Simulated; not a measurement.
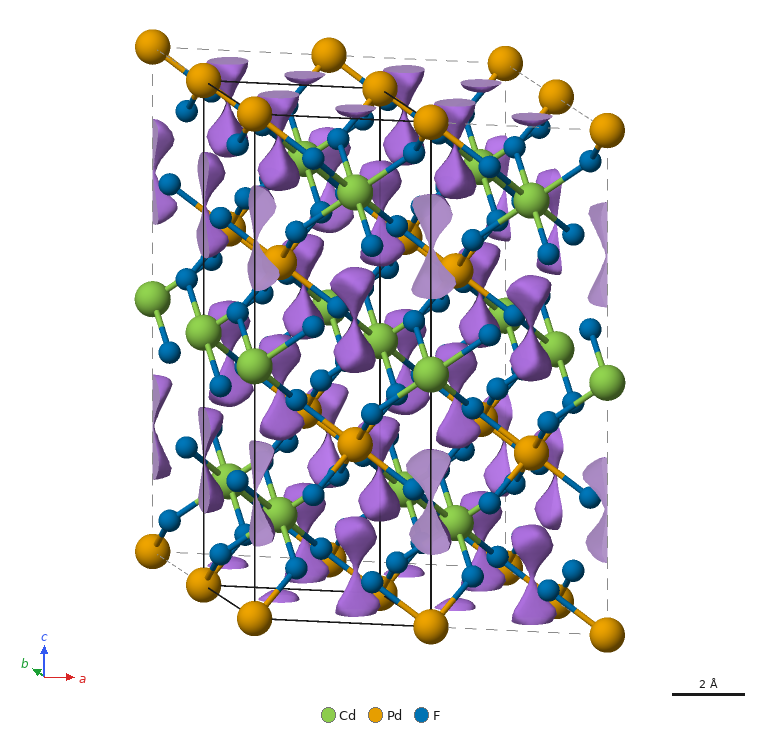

Crystal voids of CdPdF₆ in space group R-3: the purple surface encloses the regions where the procrystal electron density, the sum of the densities of spherically averaged neutral Hartree-Fock atoms, is below 0.003 e/bohr³ (2×2×1 cells, view slightly off an axis). No self-consistent density enters. Pale faces close the region where the drawn box cuts it. From Rb on the atoms have core potentials, so only their outer electrons count. The usual level for crystal voids is 0.002 e/bohr³; this crystal has almost no region below it, so a higher level is used, which marks the interstitial space of lowest density.

Source of the atomic positions: a calculation's input that goes back to an entry of the Crystallography Open Database (an earlier step may have relaxed or displaced it).

```cif
data_structure
_symmetry_space_group_name_H-M 'P 1'
_symmetry_Int_Tables_number 1
_cell_length_a 5.0800
_cell_length_b 5.0800
_cell_length_c 14.3900
_cell_angle_alpha 90.000
_cell_angle_beta 90.000
_cell_angle_gamma 120.000
_cell_volume 321.60
loop_
_atom_site_label
_atom_site_type_symbol
_atom_site_fract_x
_atom_site_fract_y
_atom_site_fract_z
_atom_site_occupancy
Cd1 Cd 0.33333 0.66667 0.16667 1
Pd1 Pd 0.00000 0.00000 0.00000 1
F1 F 0.99967 0.33333 0.25033 1
F2 F 0.66667 0.66633 0.25033 1
F3 F 0.33367 0.00033 0.25033 1
F4 F 0.66700 0.00000 0.08300 1
F5 F 0.00000 0.66700 0.08300 1
F6 F 0.33300 0.33300 0.08300 1
Cd2 Cd 0.00000 0.00000 0.50000 1
Pd2 Pd 0.66667 0.33333 0.33333 1
F7 F 0.66633 0.66667 0.58367 1
F8 F 0.33333 0.99967 0.58367 1
F9 F 0.00033 0.33367 0.58367 1
F10 F 0.33367 0.33333 0.41633 1
F11 F 0.66667 0.00033 0.41633 1
F12 F 0.99967 0.66633 0.41633 1
Cd3 Cd 0.66667 0.33333 0.83333 1
Pd3 Pd 0.33333 0.66667 0.66667 1
F13 F 0.33300 0.00000 0.91700 1
F14 F 0.00000 0.33300 0.91700 1
F15 F 0.66700 0.66700 0.91700 1
F16 F 0.00033 0.66667 0.74967 1
F17 F 0.33333 0.33367 0.74967 1
F18 F 0.66633 0.99967 0.74967 1
```

What share of the cell is void by this measure?

Answer. The voids take about 3.4 % of the cell (11 Å³ of 321.6 Å³) and are bounded by about 60 Å² of surface per cell.

What shape does the empty space take in three dimensions?

Answer. They are isolated pockets that do not connect across cells.

How low does the density fall, and where?

Answer. To about 0.0017 e/bohr³ near 0.00, 0.00, 0.32 (fractional), 2.0 Å from the nearest nucleus.

At what density do the voids first join through the crystal?

Answer. At about 0.0047 e/bohr³, as a two-dimensional network in layers parallel to (001).

Run time: the PBEsol single point behind this (16 atoms in its input) took 2.1 s of wall time on 4 threads (processor not recorded). Launch command: `dft run input.yaml --threads 4 --pin off --max-ram 5120MiB --backend cpu --events-out ev --progress --plain --runs-dir out`. The program was a development build.
